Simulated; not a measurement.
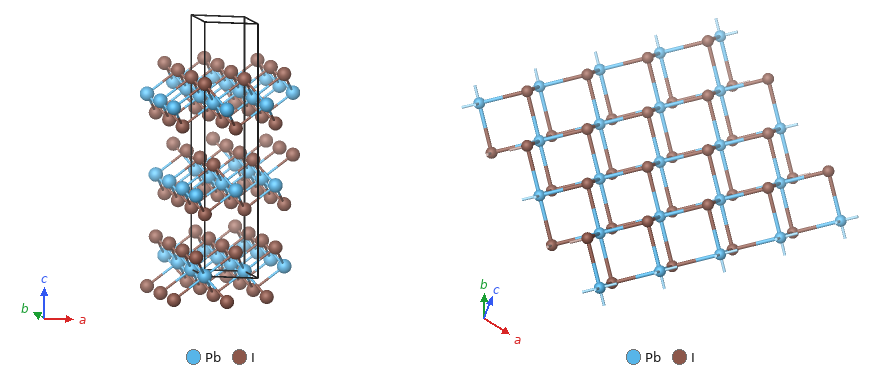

Left: the structure. Right: its underlying net. Nodes are coloured by element. One layer is drawn. Short stubs are edges that leave the cut-out.

PbI2 (space group R-3m, No. 166). Coordinates: coordinates from a relaxation with DFT PBE+D3(BJ), scalar-relativistic, plane waves, PAW.

Bonds are taken as I–Pb below 3.6 Å; no other contact counts. The graph is simplified in the usual way: terminal and isolated atoms are pruned, two-connected atoms become edges.

The result is a binodal (3,6)-connected, two-periodic (layers) net: I is a 3-connected node; Pb is a 6-connected node, in the ratio 2:1. It is the kgd net, known from the layers of CdI2 (1T type). The layers lie parallel to (001).

| node | links | point symbol | coordination sequence |
| --- | --- | --- | --- |
| I | 3 | 4³ | 3 12 9 24 15 36 21 48 27 60 |
| Pb | 6 | 4⁶·6⁶·8³ | 6 6 18 12 30 18 42 24 54 30 |

The PBE+D3(BJ) cell relaxation behind this (3 atoms in its input) took 2.9 min (wall time) on one thread (processor not recorded). The program was a development build.
